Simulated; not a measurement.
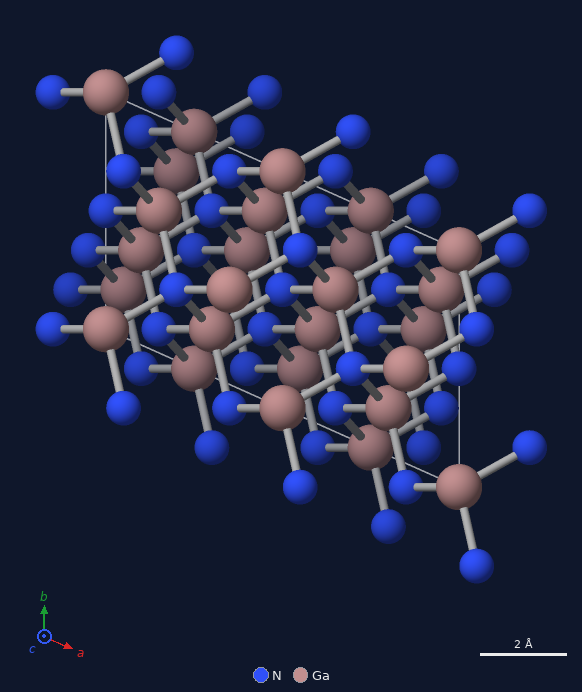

Reference structure: a (2 1 0) slab of GaN as cut from the relaxed bulk. The picture is a ball-and-stick view of the 2 × 1 repeat of the cell, outlined in the plane, without the vacuum, seen along the c axis.

Method: DFT PBEsol, scalar-relativistic, plane waves, PAW. (plane-wave cutoff 420 eV; occupations gaussian; no spin polarisation) The k-mesh is chosen for each cell (10×10×10, 7×5×1). Smearing widths differ between the runs.

The variant: The atoms of the slab are relaxed at the bulk's in-plane cell.

Question: What is the effect?

Answer: The surface energy (mean of the two faces) falls from 3.61 to 3.22 J/m². The top spacing, between the Ga and N planes, goes from 0.50 to 0.24 Å (−52.7 %), the bottom one (N to Ga) from 0.50 to 0.65 Å (+28.3 %). The cell doesn't change. A Ga atom moves most relative to the structure's centre: 0.54 Å at 58° to the normal (−c side). Largest moves by element: Ga 0.54 Å, N 0.27 Å. Some distances before and after: Ga–N 1.948 → 1.834 to 2.006 Å.

Drawn alike, the variant:

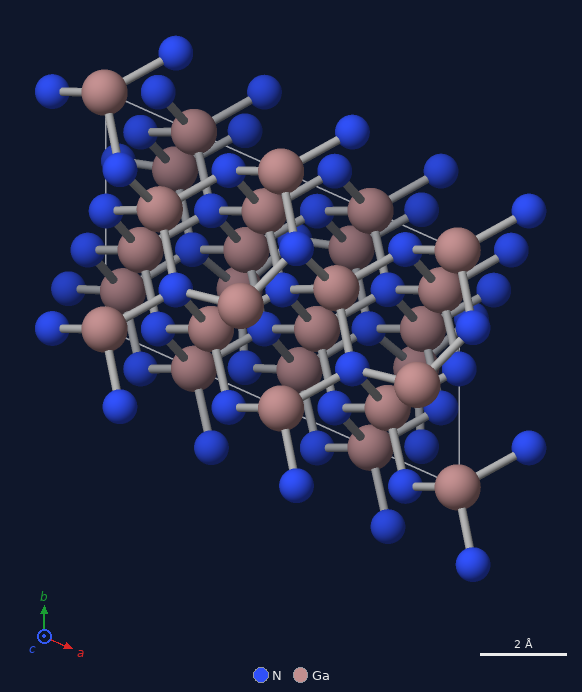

Wall times, where recorded: PBEsol single point (2 runs, 2 to 22 atoms), 1 s to 3.9 min each on 1 to 2 threads; PBEsol relaxation (22 atoms), 25 min on 2 threads. They ran on AMD EPYC 9R45 (Zen 5) or Intel Xeon at 2.5 GHz (Skylake/Cascade Lake). Each time covers all that its run computed. The hosts were shared, so the times are rough. The program was a development build.
